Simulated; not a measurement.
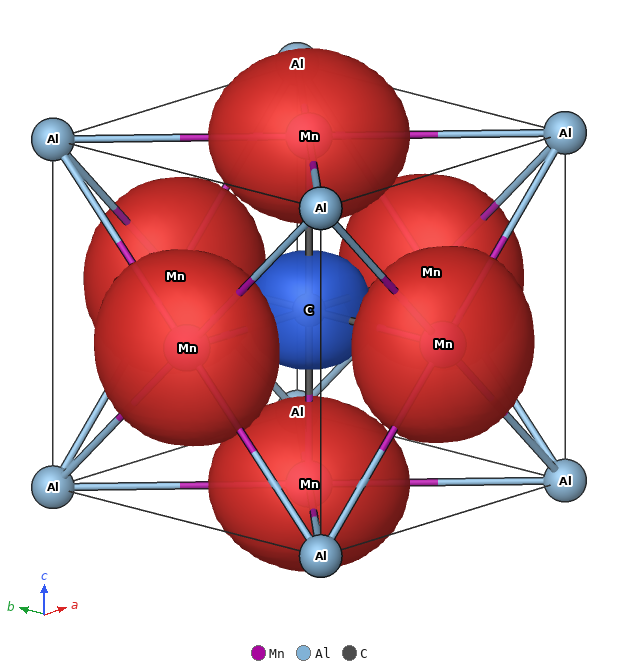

The picture shows: Mn₃AlC. Isosurfaces of the spin density (up minus down) at +0.06 (red) and −0.06 e/Å³ (blue), seen at an oblique angle. Sticks mark near contacts.

Space group Pm-3m; a cell that goes back to a database of computed crystals (as listed there, or changed since), not necessarily the ambient phase; computed pressure about −15 GPa in this cell; spin-polarised.

All numbers below come from an electronic-structure code, DFT PBE, scalar-relativistic, plane waves, PAW.

Where is the spin, and how is it ordered?

The largest spin moments sit on Mn: +1.9 μB (×3) in one cell of 5 atoms, with smaller moments on other sites: Al (up to −0.15 μB) and C (up to −0.19 μB): parallel moments (a ferromagnetic arrangement) in this solution. The cell of the calculation (5 atoms) carries 6.1 μB of net spin moment.

Timing: the PBE single point behind this (5 atoms in its input) took 18 s of wall time on one thread of Intel Xeon Platinum 8581C (Emerald Rapids), with a peak memory of 0.57 GiB. The host was shared, and the program was a development build.
